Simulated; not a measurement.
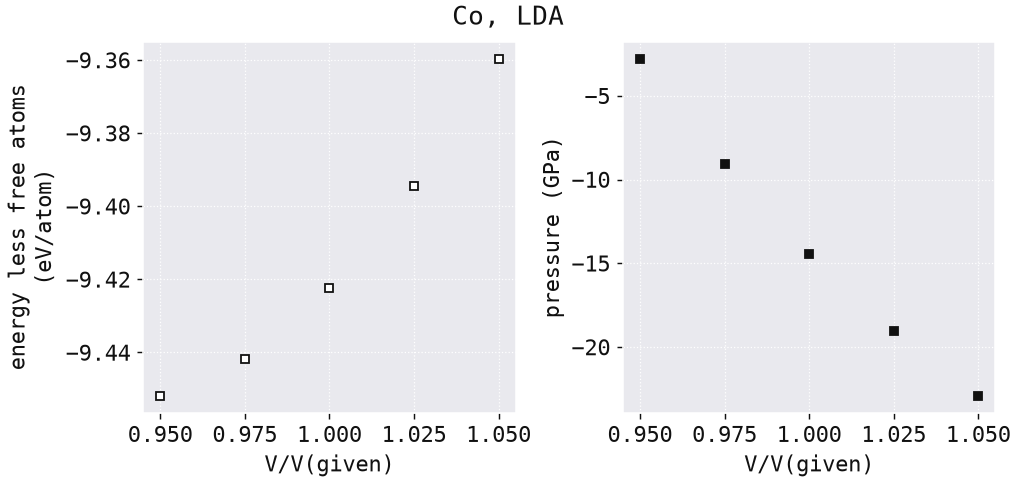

The figure shows the energy less free atoms and pressure against V/V(given) for Co, space group P6_3/mmc (No. 194).

Cell as given: a = 2.472 Å, b = 2.472 Å, c = 4.021 Å, α = 90.00°, β = 90.00°, γ = 120.00°; 2 atoms.

Calculation: periodic Kohn-Sham DFT of a crystal at fixed atoms, scaled to the stated factor times the given cell; pressure positive in compression, energy less spherical unpolarised free atoms. Level: LDA, collinear spin. The state reached is ferromagnetic.

```csv
setting,value
method,all-electron LAPW
relativity,scalar
k mesh,17×17×9
occupations,Fermi–Dirac
smearing width,0.03 eV
basis error target,1 (meV/atom)
nucleus,Gaussian
```

V(given) is 10.64 Å³/atom.

**What does the energy less free atoms do across the range?**

It rises from −9.4519 eV/atom at V/V(given) 0.950 to −9.3596 eV/atom at 1.050.

**What does the pressure do across the range?**

It falls from −2.8 GPa at V/V(given) 0.950 to −22.9 GPa at 1.050.

Note: the volumes run don't bracket the minimum of the energy, so any equilibrium value is extrapolated; the moment on Co can depend on the start; the atomic fractions, and in a volume scan the shape, are frozen while scaling, which makes layered, chain and framework solids too stiff.

Cost: 5 timed runs behind this (inputs of 2 atoms) took 49 to 61 s of wall time each (median 51 s), on one thread (processor not recorded). Launch command: `dft run input.yaml --threads 1 --pin off --max-ram 3072MiB --backend cpu --events-out ev --progress --plain --runs-dir out`. The program was a development build.
